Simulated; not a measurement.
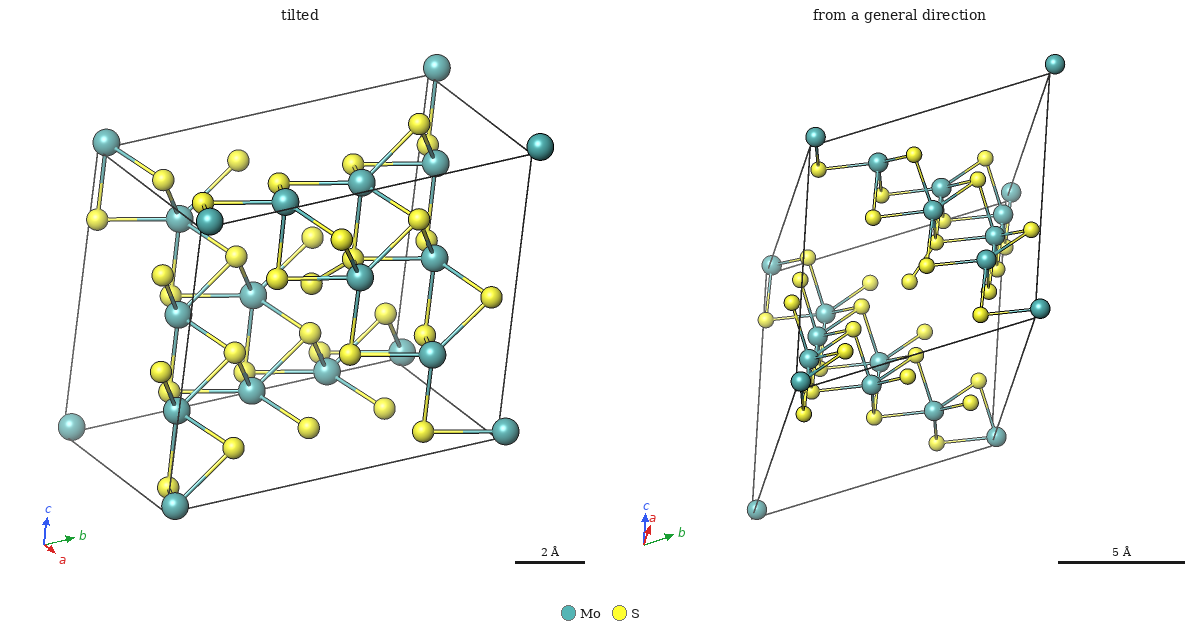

View slightly off an axis and from a general direction, drawn as a ball-and-stick model. The edges of the supercell are marked. The host is MoS2, in a cell of 39 sites, and the cell carries a charge of -1.

> How does this supercell depart from the perfect host?

An interstitial sulfur atom. It is bonded to one S at about 2.0 Å. Some metal-metal contacts may not be counted.

Method used: DFT PBE, scalar-relativistic, plane waves, PAW. It ran with 420 eV cutoff, a 2×2×2 mesh of k-points, Gaussian smearing of 0.01 eV, collinear spins.

> Is there a net moment in the defective cell?

Yes, a net moment of 1.0 μB per cell in this solution.

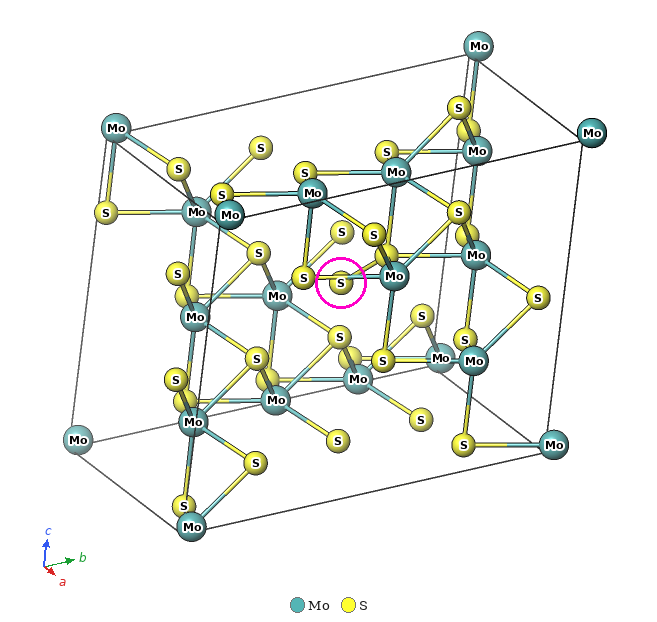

The same cell with a ring at the defect's site.

The atoms were relaxed in the host's cell with DFT PBE, scalar-relativistic, plane waves, PAW.

Timing: the PBE relaxation behind this (40 atoms in its input) took 5.8 min of wall time on 4 threads of AMD EPYC 7R43 (Zen 3), with a peak memory of 3.8 GiB. The machine was shared, and the program was a development build.
